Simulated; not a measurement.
Given this structure:

```cif
data_structure
_symmetry_space_group_name_H-M 'P 42/n m c :1'
_symmetry_Int_Tables_number 137
_cell_length_a 3.6010
_cell_length_b 3.6010
_cell_length_c 5.2272
_cell_angle_alpha 90.000
_cell_angle_beta 90.000
_cell_angle_gamma 90.000
_cell_volume 67.78
loop_
_atom_site_label
_atom_site_type_symbol
_atom_site_symmetry_multiplicity
_atom_site_Wyckoff_symbol
_atom_site_fract_x
_atom_site_fract_y
_atom_site_fract_z
_atom_site_occupancy
Zr1 Zr 2 a 0.00000 0.00000 0.00000 1
O1 O 4 d 0.00000 0.50000 0.19697 1
```

**Give a crystallographic description of this input.**

The compound is ZrO₂. Space group: P4_2/nmc (No. 137). Lattice: primitive tetragonal. In the cell are 2 Zr, 4 O, which makes 2 formula units. Each Zr has eight O in a distorted cubic arrangement at 2.07 to 2.40 Å. Each O is bonded to four Zr in a distorted tetrahedral arrangement at 2.07 to 2.40 Å. Some metal-metal contacts may not be counted. The bonds build a three-dimensional framework.

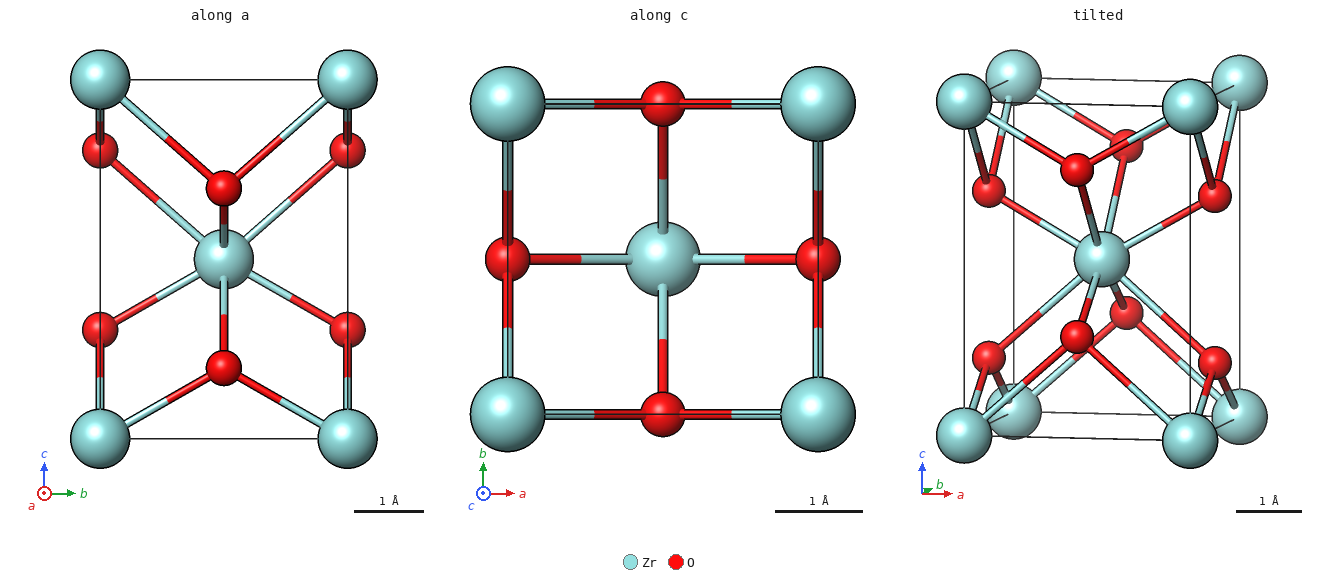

Structure drawing (ball-and-stick), viewed along the a axis, along the c axis and slightly off an axis. The parallelepiped is the conventional unit cell. Colours: zirconium light teal, oxygen red.

It derives from a structure as deposited in the Crystallography Open Database. Earlier steps of the study may have refined or changed the cell and positions. An electronic-structure calculation with the program was run on it.

The PBE band structure behind this (6 atoms in its input) took 3 s (wall time) on 4 threads of Arm Neoverse V1, with a peak memory of 0.41 GiB. Command: `dft run input.yaml --threads 4 --pin off --max-ram 7372MiB --backend cpu --events-out ev --progress --plain --runs-dir out`. The host was shared, so the time is rough. The program was a development build.
